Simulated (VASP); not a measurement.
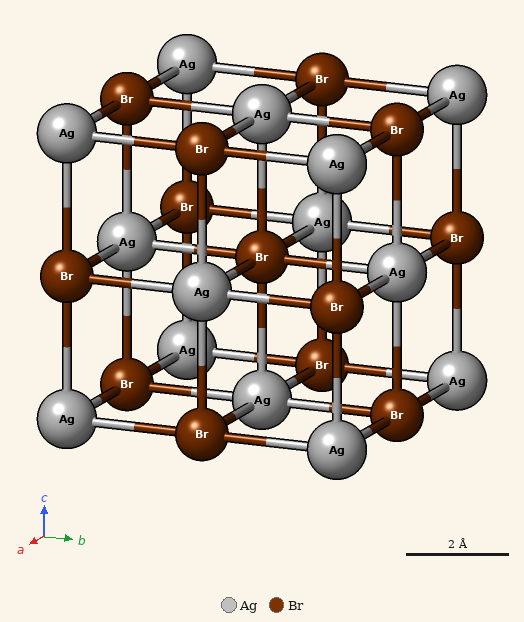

Figure 1. The starting structure (ball-and-stick view of the cell 4 times as large as that of the calculation, set on its symmetry axes, seen slightly off an axis). Near neighbours in the crystal (not all of them lie inside the picture): Ag has 6 Br at 2.92 Å; Br has 6 Ag at 2.92 Å.

## Run report: AgBr, geometry relaxation (part 1 of 2)

System: AgBr (Fm-3m, 2 atoms in the cell).
Method: Kohn-Sham DFT of a periodic cell, PBE, VASP PAW PBE potentials, recommended, no spin polarisation (VASP 6.6.1).

The structure derives from an entry of the Crystallography Open Database.

**INCAR**
```
  ALGO = Normal
  EDIFF = 1E-7
  EDIFFG = -0.005
  ENCUT = 600
  GGA = PE
  IBRION = 2
  ISIF = 3
  ISMEAR = 0
  LASPH = True
  LCHARG = False
  LREAL = False
  LWAVE = False
  NELM = 80
  NSW = 90
  PREC = Accurate
  SIGMA = 0.03
```

**KPOINTS**
```
k-points
0
Gamma
  8 8 8
```

**POSCAR**
```
AgBr                                    
1.0
    0.0000000000      2.9165200404      2.9165200404
    2.9165200404     -0.0000000000      2.9165200404
    2.9165200404      2.9165200404      0.0000000000
  Ag              Br            
     1     1
Direct
     1.0000000000000000    1.0000000000000000    1.0000000000000000
     0.5000000000000000    0.5000000000000000    0.5000000000000000
```

Launch command:
```bash
cat potpaw_PBE.64/Ag/POTCAR potpaw_PBE.64/Br/POTCAR > POTCAR
mpirun -np 1 vasp_std > vasp.out
```

**OSZICAR**
```
N       E                     dE             d eps       ncg     rms          rms(c)
DAV:   1     0.108134325597E+03    0.10813E+03   -0.91565E+03   770   0.137E+03
DAV:   2    -0.668694951786E+00   -0.10880E+03   -0.10190E+03   889   0.257E+02
DAV:   3    -0.509110611276E+01   -0.44224E+01   -0.43978E+01   884   0.554E+01
DAV:   4    -0.512112386257E+01   -0.30018E-01   -0.30013E-01   834   0.506E+00
DAV:   5    -0.512138031395E+01   -0.25645E-03   -0.25645E-03   894   0.467E-01    0.523E+00
DAV:   6    -0.500357345967E+01    0.11781E+00   -0.24269E-01   805   0.736E+00    0.345E+00
DAV:   7    -0.499979347596E+01    0.37800E-02   -0.74848E-02   764   0.213E+00    0.147E+00
DAV:   8    -0.499981101785E+01   -0.17542E-04   -0.48117E-03   804   0.873E-01    0.278E-01
DAV:   9    -0.499985926674E+01   -0.48249E-04   -0.71611E-04   814   0.356E-01    0.352E-02
DAV:  10    -0.499988717675E+01   -0.27910E-04   -0.60642E-05   784   0.118E-01    0.209E-02
DAV:  11    -0.499989344389E+01   -0.62671E-05   -0.15144E-05   794   0.367E-02    0.739E-03
DAV:  12    -0.499989283196E+01    0.61193E-06   -0.16794E-06   819   0.161E-02    0.266E-03
DAV:  13    -0.499989284434E+01   -0.12385E-07   -0.48033E-07   771   0.510E-03
   1 F= -.49998928E+01 E0= -.49998928E+01  d E =-.499989E+01
       N       E                     dE             d eps       ncg     rms          rms(c)
DAV:   1    -0.500083160555E+01   -0.93877E-03   -0.16754E-02   754   0.148E+00    0.200E-01
DAV:   2    -0.500000416455E+01    0.82744E-03   -0.24064E-03   754   0.661E-01    0.632E-02
DAV:   3    -0.499994280487E+01    0.61360E-04   -0.18696E-04   764   0.114E-01    0.450E-02
DAV:   4    -0.499993435339E+01    0.84515E-05   -0.12448E-05   799   0.400E-02    0.119E-02
DAV:   5    -0.499993308863E+01    0.12648E-05   -0.52385E-06   819   0.362E-02    0.464E-03
DAV:   6    -0.499993274441E+01    0.34422E-06   -0.11527E-06   769   0.152E-02    0.789E-04
DAV:   7    -0.499993280639E+01   -0.61983E-07   -0.53608E-08   377   0.330E-03
   2 F= -.49999328E+01 E0= -.49999328E+01  d E =-.399620E-04
```

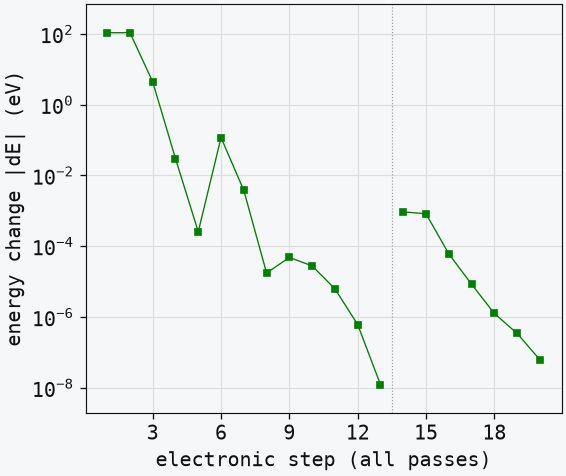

Figure 2. Convergence of the self-consistent field: energy change |dE| against the electronic step. Each stretch between dotted lines is the SCF of one geometry step of a relaxation. The 2 ionic steps take 7 to 13 electronic steps each. The density is held fixed in the first few steps, and dE rises again when its update begins.

**Parts of OUTCAR**
```
EDIFF = 1E-7
   EDIFFG = -0.005
   ENCUT = 600
   GGA = PE
   IBRION = 2
   ISIF = 3
   ISMEAR = 0
   LASPH = True
   LREAL = False
   NELM = 80
   NSW = 90
   PREC = Accurate

 ion  position               nearest neighbor table
   1  0.000  0.000  0.000-   2 2.92   2 2.92   2 2.92   2 2.92   2 2.92   2 2.92
   2  0.500  0.500  0.500-   1 2.92   1 2.92   1 2.92   1 2.92   1 2.92   1 2.92

  LATTYP: Found a face centered cubic cell.
 ALAT       =     5.8330400808

  Lattice vectors:

 A1 = (   0.0000000000,   2.9165200404,   2.9165200404)
 A2 = (   2.9165200404,   0.0000000000,   2.9165200404)
 A3 = (   2.9165200404,   2.9165200404,   0.0000000000)

Analysis of symmetry for initial positions (statically):
=====================================================================
 Subroutine PRICEL returns:
 Original cell was already a primitive cell.

 Routine SETGRP: Setting up the symmetry group for a
 face centered cubic supercell.

 Subroutine GETGRP returns: Found 48 space group operations
 (whereof 48 operations were pure point group operations)
 out of a pool of 48 trial point group operations.

The static configuration has the point symmetry O_h .

Analysis of symmetry for dynamics (positions and initial velocities):
=====================================================================
 Subroutine PRICEL returns:
 Original cell was already a primitive cell.

 Routine SETGRP: Setting up the symmetry group for a
 face centered cubic supercell.

 Subroutine GETGRP returns: Found 48 space group operations
 (whereof 48 operations were pure point group operations)
 out of a pool of 48 trial point group operations.

The dynamic configuration has the point symmetry O_h .

 Subroutine INISYM returns: Found 48 space group operations
 (whereof 48 operations are pure point group operations),
 and found     1 'primitive' translations

----------------------------------------------------------------------------------------

                                     Primitive cell

  volume of cell :      49.6164

  direct lattice vectors                    reciprocal lattice vectors
     0.000000000  2.916520040  2.916520040    -0.171437190  0.171437190  0.171437190
     2.916520040  0.000000000  2.916520040     0.171437190 -0.171437190  0.171437190
     2.916520040  2.916520040  0.000000000     0.171437190  0.171437190 -0.171437190

  length of vectors
     4.124582196  4.124582196  4.124582196     0.296937923  0.296937923  0.296937923

  position of ions in fractional coordinates (direct lattice)
     0.000000000  0.000000000  0.000000000
     0.500000000  0.500000000  0.500000000

  ion indices of the primitive-cell ions
   primitive index   ion index
                 1           1
                 2           2

----------------------------------------------------------------------------------------

 KPOINTS: k-points

Automatic generation of k-mesh.
 Grid dimensions read from file:
 generate k-points for:    8    8    8

 Generating k-lattice:

  Cartesian coordinates                     Fractional coordinates (reciprocal lattice)
    -0.021429649  0.021429649  0.021429649     0.125000000  0.000000000  0.000000000
     0.021429649 -0.021429649  0.021429649     0.000000000  0.125000000  0.000000000
     0.021429649  0.021429649 -0.021429649     0.000000000  0.000000000  0.125000000

  Length of vectors
     0.037117240  0.037117240  0.037117240

  Shift w.r.t. Gamma in fractional coordinates (k-lattice)
     0.000000000  0.000000000  0.000000000

 Subroutine IBZKPT returns following result:
 ===========================================

 Found     29 irreducible k-points:

 Following reciprocal coordinates:
            Coordinates               Weight
  0.000000  0.000000  0.000000      1.000000
  0.125000  0.000000  0.000000      8.000000
  0.250000  0.000000  0.000000      8.000000
  0.375000  0.000000  0.000000      8.000000
  0.500000  0.000000  0.000000      4.000000
  0.125000  0.125000  0.000000      6.000000
  0.250000  0.125000  0.000000     24.000000
  0.375000  0.125000  0.000000     24.000000
  0.500000  0.125000  0.000000     24.000000
 -0.375000  0.125000  0.000000     24.000000
 -0.250000  0.125000  0.000000     24.000000
 -0.125000  0.125000  0.000000     12.000000
  0.250000  0.250000  0.000000      6.000000
  0.375000  0.250000  0.000000     24.000000
  0.500000  0.250000  0.000000     24.000000
 -0.375000  0.250000  0.000000     24.000000
 -0.250000  0.250000  0.000000     12.000000
  0.375000  0.375000  0.000000      6.000000
  0.500000  0.375000  0.000000     24.000000
 -0.375000  0.375000  0.000000     12.000000
  0.500000  0.500000  0.000000      3.000000
  0.375000  0.250000  0.125000     24.000000
  0.500000  0.250000  0.125000     48.000000
 -0.375000  0.250000  0.125000     24.000000
 [... further k-points ...]
   k-points           NKPTS =     29   k-points in BZ     NKDIM =     29   number of bands    NBANDS=     13
   number of dos      NEDOS =    301   number of ions     NIONS =      2
   total plane-waves  NPLWV =  46656
   dimension x,y,z NGX =    36 NGY =   36 NGZ =   36
   dimension x,y,z NGXF=    72 NGYF=   72 NGZF=   72
   ions per type =               1   1
   NGX,Y,Z   is equivalent  to a cutoff of  14.51, 14.51, 14.51 a.u.
   NGXF,Y,Z  is equivalent  to a cutoff of  29.02, 29.02, 29.02 a.u.
 SYSTEM =  unknown system
   PREC   = accura    normal or accurate (medium, high low for compatibility)
   ISTART =      0    job   : 0-new  1-cont  2-samecut
   ICHARG =      2    charge: 1-file 2-atom 10-const
   ISPIN  =      1    spin polarized calculation?
   LNONCOLLINEAR =      F non collinear calculations
   LSORBIT =      F    spin-orbit coupling
   LASPH  =      T    aspherical Exc in radial PAW
   ENCUT  =  600.0 eV  44.10 Ry    6.64 a.u.   8.24  8.24  8.24*2*pi/ulx,y,z
   NELM   =     80;   NELMIN=  2; NELMDL= -5     # of ELM steps
   EDIFF  = 0.1E-06   stopping-criterion for ELM
   LREAL  =      F    real-space projection
   EDIFFG = -.5E-02   stopping-criterion for IOM
   NSW    =     90    number of steps for IOM
   IBRION =      2    ionic relax: 0-MD 1-quasi-New 2-CG
   NFREE  =      1    steps in history (QN), initial steepest desc. (CG)
   ISIF   =      3    stress and relaxation
   ISYM   =      2    0-nonsym 1-usesym 2-fastsym
   POTIM  = 0.5000    time-step for ionic-motion
   TEBEG  =    0.0;   TEEND  =   0.0 temperature during run
   PSTRESS=    0.0 pullay stress
   NELECT =      18.0000    total number of electrons
   NUPDOWN=      -1.0000    fix difference up-down
   EMIN   =  10.00;   EMAX   =-10.00  energy-range for DOS
   EFERMI =   0.00;   METHOD = LEGACY
   ISMEAR =     0;   SIGMA  =   0.03  broadening in eV -4-tet -1-fermi 0-gaus
   EFERMI_NEDOS =   21; number of points for ismear=-14 and -15
   IALGO  =     38    algorithm
   IMIX   =      4    mixing-type and parameters
     AMIX     =   0.40;   BMIX     =  1.00
     AMIX_MAG =   1.60;   BMIX_MAG =  1.00
  volume/ion in A,a.u.               =      24.81       167.41
  Fermi-wavevector in a.u.,A,eV,Ry     =   1.167591  2.206427 18.548394  1.363269
  Thomas-Fermi vector in A             =   2.304089
   LORBIT       =      0    0 simple, 1 ext, 2 COOP (PROOUT), +10 PAW based schemes
   GGA     = PE    functional components
   LHFCALC =     F    Hartree Fock is set to
   AEXX    =    0.0000 exact exchange contribution
   IVDW    =     0    specifies the selected vdW correction
   LEPSILON=     F    determine dielectric tensor
   LRPA    =     F    only Hartree local field effects (RPA)
 conjugate gradient relaxation of ions
 non-spin polarized calculation
 Gauss-broadening in eV      SIGMA  =   0.03
  energy-cutoff  :      600.00
```

The PBE cell relaxation behind this (2 atoms in its input) took 27 s (wall time) on one MPI rank of Intel Xeon Platinum 8559C (Emerald Rapids). The host was shared with other jobs.
